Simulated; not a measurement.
## Run report: Ir, geometry relaxation (part 1 of 3)

System: Ir (slab, 16 atoms in the cell).
Method: DFT PBE, scalar-relativistic, plane waves, PAW, no spin polarisation.

The structure derives from an entry of the Crystallography Open Database. The input holds or restrains some coordinates. It belongs to a series of runs on one base structure; here: clean slab, lower half held. Figures and captions count atoms from 1; the log counts them from 0 in places.

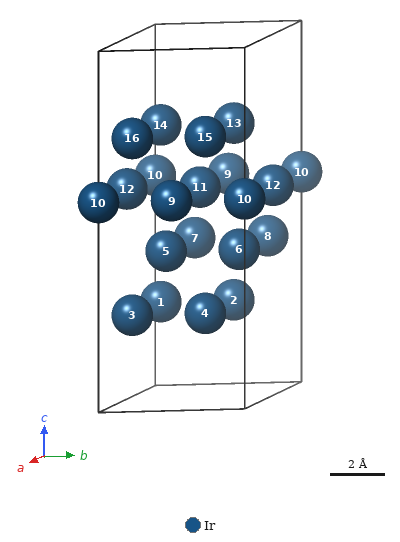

**Figure 1.** The structure as given in the input (spheres-only view of the cell of the calculation, with the vacuum cut short, seen slightly off an axis; atoms are numbered from 1 in the order of the input). An atom can appear more than once, as a periodic image.

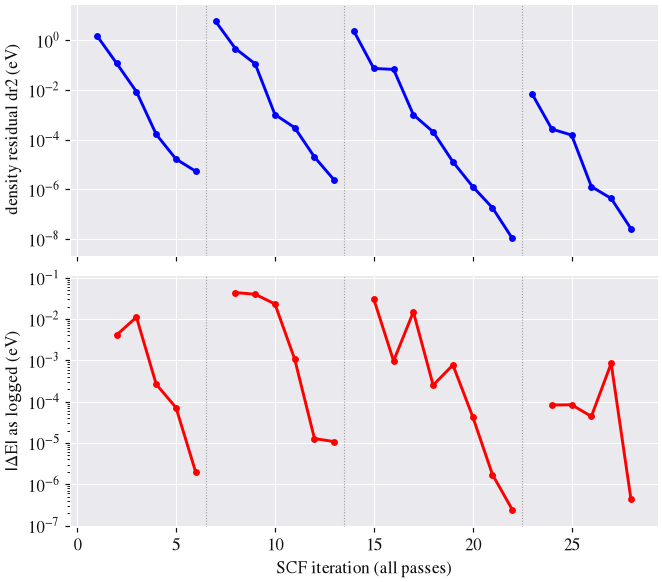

**Figure 2.** Convergence of the self-consistent field: density residual dr2 and size of the energy change against the SCF iteration. The dotted lines part the SCF passes of the relaxation: geometry steps, rejected trials and re-solves on a re-selected basis. The passes take 6, 7, 9 and 6 iterations.

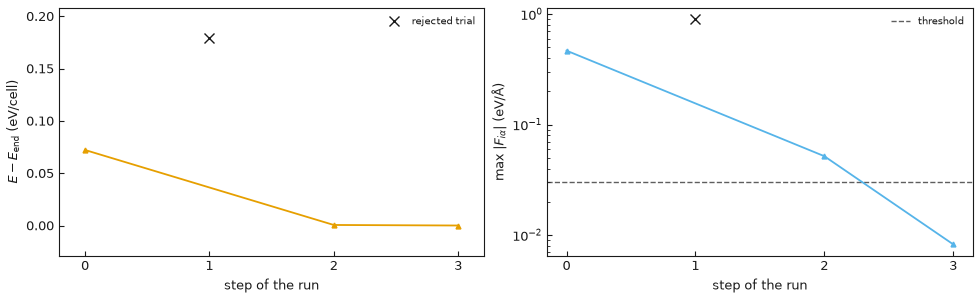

**Figure 3.** Progress of the restrained relaxation, step by step (the first geometry is step 0 here and step 1 in the log).

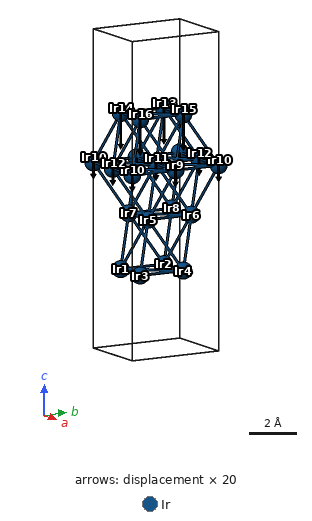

**Figure 4.** The starting structure with the displacements as black arrows, magnified 20 times (ball-and-stick view of the cell of the calculation, with the vacuum cut short, seen slightly off an axis). Over 3 geometry steps the energy falls by 72.2 meV per cell of the calculation. Largest force component left free by the constraints: 0.47 eV/Å at the start, 0.0083 eV/Å at the end. The line search rejected the trial step at point 1 (counted from 0) and went back. The largest moves, 0.079 Å, are those of Ir13, Ir14, Ir15 and Ir16. The cell stays as it was. Among the contacts that change: Ir10–Ir14 2.737 → 2.703 Å, Ir5–Ir11 2.737 → 2.707 Å. (Atoms are counted from 1 in the order of the input.)

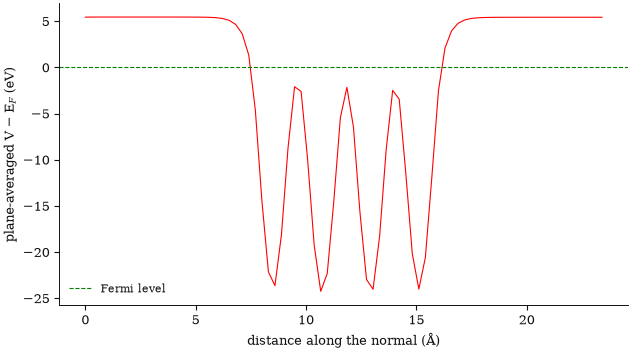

**Figure 5.** Plane average of the electrostatic potential energy of an electron across the cell, from the Fermi level. The vacuum level lies 5.44 eV above the Fermi level on the upper side and 5.46 eV on the lower.

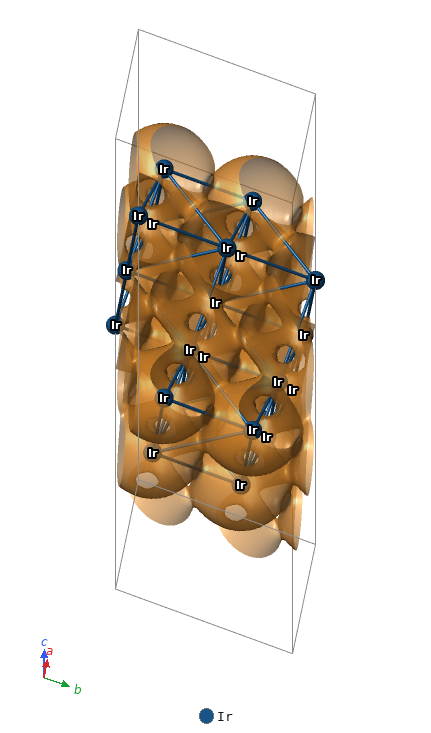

**Figure 6.** Isosurface of the valence charge density (pseudo) at 0.4 e/Å³ (orange), seen at an oblique angle. Sticks mark near contacts. At this value the density is joined into sheets; it holds about 90 % of the electrons treated as valence (semicore included). On the grid the lowest density along these lines, outside the cores, is 0.46 e/Å³ (Ir–Ir, 2.70 Å). The fields are those of the smooth PAW valence density.

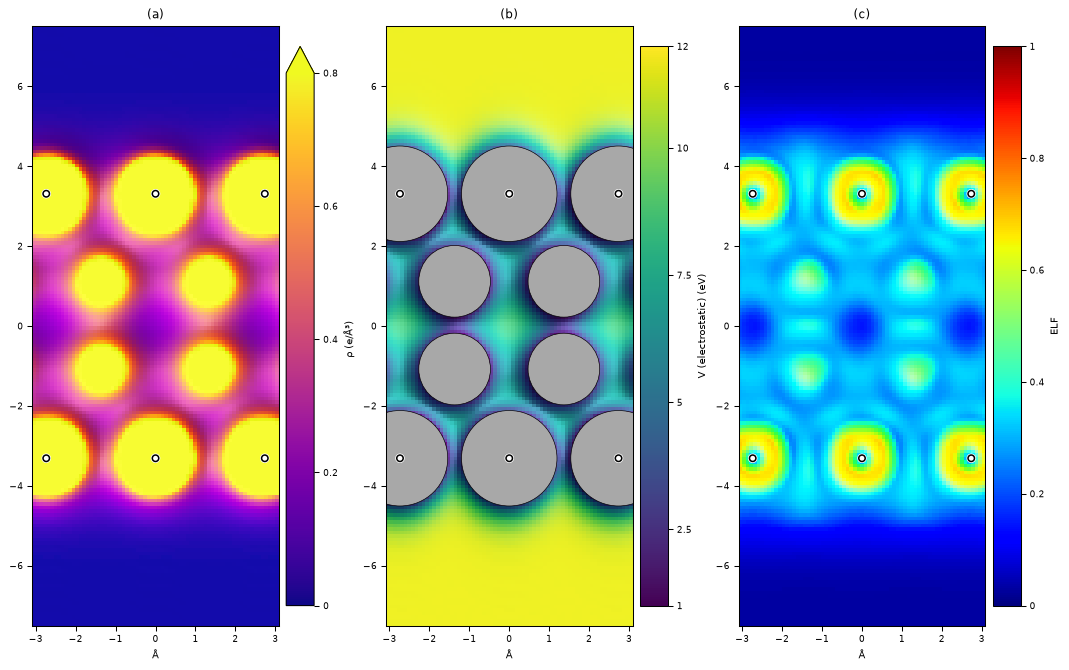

**Figure 7.** (a) valence charge density (pseudo); (b) electrostatic potential (local pseudopotential plus Hartree) felt by an electron; (c) electron localisation function on the (100) plane of the calculation cell, a cut from vacuum to vacuum. Circles mark the nuclei in the plane (Ir). Grey discs, where drawn, cover atomic cores. Atoms in the plane: Ir. The density dies away to nearly zero in the vacuum. The strong features right at Ir lie inside the PAW spheres (semicore, d or f shells) and say nothing about bonding.

The input that produced these results follows, with the program's output.

Input:
```yaml
crystal:
  lattice:
    - [5.4739356049, 0.0, 0.0]
    - [-2.7369678025, 4.7405672926, 0.0]
    - [0.0, 0.0, 23.7041745585]
  atoms:
    - { symbol: Ir, position: [0.3333333333, 0.1666666667, 0.358586627] }
    - { symbol: Ir, position: [0.3333333333, 0.6666666667, 0.358586627] }
    - { symbol: Ir, position: [0.8333333333, 0.1666666667, 0.358586627] }
    - { symbol: Ir, position: [0.8333333333, 0.6666666667, 0.358586627] }
    - { symbol: Ir, position: [0.6666666667, 0.3333333333, 0.452862209] }
    - { symbol: Ir, position: [0.6666666667, 0.8333333333, 0.452862209] }
    - { symbol: Ir, position: [0.1666666667, 0.3333333333, 0.452862209] }
    - { symbol: Ir, position: [0.1666666667, 0.8333333333, 0.452862209] }
    - { symbol: Ir, position: [0.0, 0.5, 0.547137791] }
    - { symbol: Ir, position: [0.0, 0.0, 0.547137791] }
    - { symbol: Ir, position: [0.5, 0.5, 0.547137791] }
    - { symbol: Ir, position: [0.5, 0.0, 0.547137791] }
    - { symbol: Ir, position: [0.3333333333, 0.6666666667, 0.641413373] }
    - { symbol: Ir, position: [0.3333333333, 0.1666666667, 0.641413373] }
    - { symbol: Ir, position: [0.8333333333, 0.6666666667, 0.641413373] }
    - { symbol: Ir, position: [0.8333333333, 0.1666666667, 0.641413373] }
basis:
  ecutwfc: 420
kpoints:
  mp_grid: { grid: [6, 6, 1] }
hamiltonian:
  xc: pbe
scf:
  occupations: { method: gaussian, width: 0.1 }
output:
  forces: true
  eigenvalues: true
  write_density: true
  write_potential: true
  elf: true
  volumetric_format: npy
relax:
  adjacent_minimum: "off"
  f_tol: 0.03
  max_steps: 70
  constraints: [{ sites: [0, 1, 2, 3, 4, 5, 6, 7] }]
efield:
  axis: 3
  dipole_correction: true
  ramp_width: 0.04
```

Launch command:
```bash
dft run input.yaml --threads 4 --pin off --max-ram 10240MiB --backend cpu --events-out ev --progress --plain --runs-dir out
```

Log:
```
Engine: dft, x86_64-unknown-linux-gnu
Pseudopotentials: kind: paw
Pseudopotential: Ir, paw, valence charge 17, recommended cutoff 420 eV (normal), Ir.paw
Functional definition: PBE
  parameter kappa = 0.804
  parameter beta = 0.06672455060314922
  exchange = pbe_x(kappa = kappa, mu = beta*pi^2/3)
  correlation = pbe_c(beta = beta)
Crystal: 16 atoms, lattice volume = 615.113 Å³
Basis set: ecut = 420 eV, 11977 PW (Γ), exchange–correlation on 80×80×320 points (8 copies of the dense FFT grid, shifted against one another)
Bands: 164, of which v1, the nominal top of the filled ones, is band 136 counted from 1 (135 counted from 0)
Symmetry: 24 space group operations
k-points: 7 of 36 (time reversal used)
Non-local potential: Ir, projectors of the file, l = 0: 3, l = 1: 2, l = 2: 2, l = 3: 1
PAW form: soft (Blöchl's): semilocal exchange-correlation on the pseudo side does not see the compensation charge
PAW one-centre angular grid: Ir, 590 points (default); XC on 64 Gauss nodes
Initial density: superposition of atomic densities (neutral atoms: chi_scale 0, normalization atom), corrected by the library's trained network
Initial wavefunctions: pseudopotential atomic-orbital guess
Functional: x = pbe(κ = 0.804, μ = 0.2195149727645171), c = pbe(β = 0.06672455060314922)
SCF iter   1: F=—  HF=-190957.648609 eV  |F-HF|=—  |Δ(HF+E_count)|=         —  Δρ=6.67e-3  dr2=1.52e0  ethr=1.77e-3  p=0.000 e·Å  D=4.15e-14 V/Å  ΔV_dip=-0.00 eV  dr2_dipole=5.39e-7  V_vac-E_F(+/−)=5.20/5.20 eV  ⟨swp⟩=7.4  Hψ=4802  notcnv=0  defer=18
efield: sawtooth ramp at fractional position 0.9800 (placed from the atoms, in the widest stretch of the axis that holds none; the zero of the levels goes with the place), width 0.0400; the density the first Hamiltonian is built on has a dipole p = 0.000 e·Å; the dipole correction subtracts the counter field D = 4.15e-14 V/Å, which shifts the + side's vacuum level by -0.00 eV against the − side's; the planar-averaged density in the ramp window peaks in size at 1.0e-5 e/Å³
preconditioner: auto → LDOS  [metal: Δε(μ)=0.058 eV  Ē_g=6.012 eV  σ=0.100 eV  W_gap=0.32  n_scr=136 (ndim 8)  ℏωp=18.0 eV  f_vac=0.563  D(μ)=18.25/eV (n_scr^D=124)  β→1.0]
SCF iter   2: F=—  HF=-190957.644482 eV  |F-HF|=—  |Δ(HF+E_count)|=   4.13e-3  Δρ=2.80e-3  dr2=1.17e-1  ethr=5.58e-4  p=-0.000 e·Å  D=-1.65e-5 V/Å  ΔV_dip=0.00 eV  dr2_dipole=2.61e-7  V_vac-E_F(+/−)=5.43/5.43 eV  ⟨swp⟩=1.4  Hψ=1336  notcnv=0  defer=46
SCF iter   3: F=—  HF=-190957.633422 eV  |F-HF|=—  |Δ(HF+E_count)|=   1.11e-2  Δρ=8.92e-4  dr2=8.43e-3  ethr=4.30e-5  p=0.000 e·Å  D=1.54e-6 V/Å  ΔV_dip=-0.00 eV  dr2_dipole=7.97e-7  V_vac-E_F(+/−)=5.46/5.46 eV  ⟨swp⟩=2.1  Hψ=1536  notcnv=0  defer=46
SCF iter   4: F=—  HF=-190957.633685 eV  |F-HF|=—  |Δ(HF+E_count)|=   2.63e-4  Δρ=1.55e-4  dr2=1.62e-4  ethr=3.10e-6  p=-0.000 e·Å  D=-5.12e-7 V/Å  ΔV_dip=0.00 eV  dr2_dipole=4.51e-8  V_vac-E_F(+/−)=5.46/5.46 eV  ⟨swp⟩=1.9  Hψ=1349  notcnv=0  defer=45
iter 5 did not close the SCF: its close was put off for the readings that it lacked (scf_convergence_deferred on its scf_iter line)
SCF iter   5: F=-190957.633749 eV  HF=-190957.633757 eV  |F-HF|=7.23e-6  |Δ(HF+E_count)|=   7.19e-5  Δρ=3.83e-5  dr2=1.64e-5  ethr=5.96e-8  p=0.000 e·Å  D=3.33e-7 V/Å  ΔV_dip=-0.00 eV  dr2_dipole=2.44e-9  V_vac-E_F(+/−)=5.47/5.47 eV  ⟨swp⟩=3.0  Hψ=2431  notcnv=0  defer=42
SCF iter   6: F=-190957.633755 eV  HF=-190957.633759 eV  |F-HF|=3.28e-6  |Δ(HF+E_count)|=   1.94e-6  Δρ=1.87e-5  dr2=5.28e-6  ethr=6.03e-9  p=-0.000 e·Å  D=-8.21e-7 V/Å  ΔV_dip=0.00 eV  dr2_dipole=1.42e-12  V_vac-E_F(+/−)=5.47/5.47 eV  ⟨swp⟩=20.1  Hψ=11866  notcnv=0
SCF 1 converged in 6 iterations: F = -190957.633755 eV  dr2 = 5.28e-6
  greatest PAW one-centre occupation: 1.000 electrons in one spin orbital (limit 2), on the Ir atom at site 7 (counted from 0), in its partial waves of l = 0
relax step   1: F+E_penalty+E_count = -190957.63375536 eV  Δ(F+E_penalty+E_count) = +0.000e0 eV  max|allowed force component| = 4.672e-1 eV/Å  Δτ_max = 0.0000 Å  (6 SCF iters, dr2 threshold 2.25e-5 eV, accepted)
Initial density: handed on by an earlier stage of this run
Initial wavefunctions: those handed on with the density
iter 1 solved again at ethr=2.06e-3 eV; its pass at ethr=3.10e-3 eV (dr2=5.60e0 eV) is discarded
```

Timing: a run of the PBE relaxation behind this (16 atoms in its input) took 72 s on 4 threads of Intel Xeon Platinum 8259CL (Skylake/Cascade Lake), with a peak memory of 2.3 GiB. The host was shared, so the time is rough. The program was a development build.
